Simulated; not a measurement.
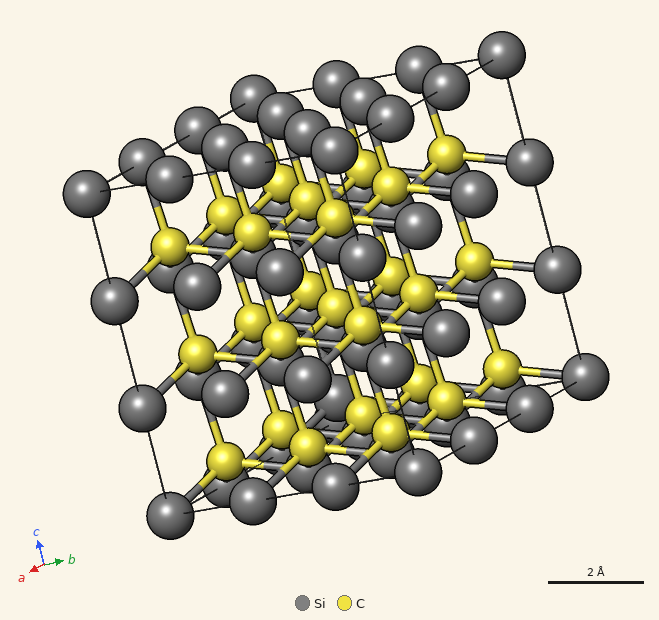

View slightly off an axis, drawn as a ball-and-stick model. One simulation cell is framed, with atoms on its boundary repeated.

Counted as bonded: C–Si up to 2.17 Å, Si–Si up to 2.58 Å (cut-off distances).

The composition is Si14C13.

What are the neighbours of C?

Answer. Each C has four Si in a tetrahedral arrangement at about 1.9 Å.

What is the topology of the bonding, in broad terms?

Answer. The bonds build a three-dimensional framework.

Its origin is a structure as deposited in the Crystallography Open Database, repeated into a supercell with a point defect put in. Earlier steps of the study may have refined or changed the cell and positions. It went into a calculation with the program.

At this level of theory the cell isn't at rest (compressed, at 12 GPa and force components up to 6.1 eV/Å), so its distances can differ from those at equilibrium, the more so the softer the solid.

Time and hardware: the run behind this (54 atoms in its input) took 30 s (wall time) on one thread of Intel Xeon 6975P-C (Granite Rapids). The host was shared, and the program was a development build.
